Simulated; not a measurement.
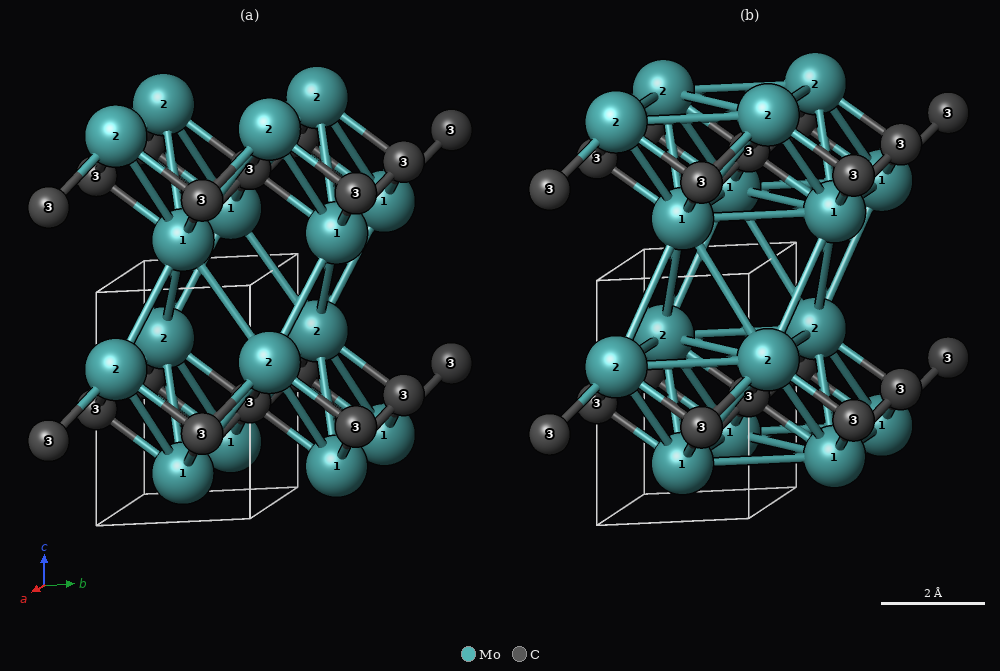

Left: a symmetric starting cell of Mo2C. Right: the same structure after one change, at the same scale. The picture is a ball-and-stick view of the cell of the calculation, repeated 2 × 2 × 2 with one cell outlined, seen slightly off an axis.

These are results of an electronic-structure code, DFT PBEsol, scalar-relativistic, plane waves, PAW, not measurements. (plane-wave cutoff 420 eV; k-point mesh 15 × 15 × 10; occupations gaussian; smearing width 0.1 eV; no spin polarisation)

Question: What distinguishes the right structure from the left one?

Answer: The cell is strained by +4.9 % along c and −1.1 % across it (volume +2.7 %) and the Mo atoms are displaced by 0.13 Å relative to the cell: Mo2 0.13 Å along −c. No relaxation follows. The starting cell wasn't computed here and needn't be at equilibrium, so the pressure needn't be due to the change alone.

Question: How do the computed properties respond?

Answer: The pressure is 3.4 GPa (not all of it need come from the change, since the unchanged cell can be under pressure at this level too). The principal stresses (compression positive) are −4.5 GPa along c and 7.3 GPa across it. The largest forces, 2.8 eV/Å, act on Mo1 and Mo2; on Mo2 it points along +c. The forces point straight back along the displacements (cosine −1.00). Among the bonded contacts that change: Mo–Mo 2.914 → 2.792 to 3.206 Å, C–Mo 2.112 → 2.058 Å, Mo–Mo 3.056 → 3.024 Å. The space group stays P-3m1 (No. 164).

The PBEsol single point behind this (3 atoms in its input) needed 10 s of wall time on one thread (processor not recorded). Command: `dft run input.yaml --threads 1 --pin off --max-ram 1331MiB --backend cpu --events-out ev --progress --plain --runs-dir out`. The program was a development build.
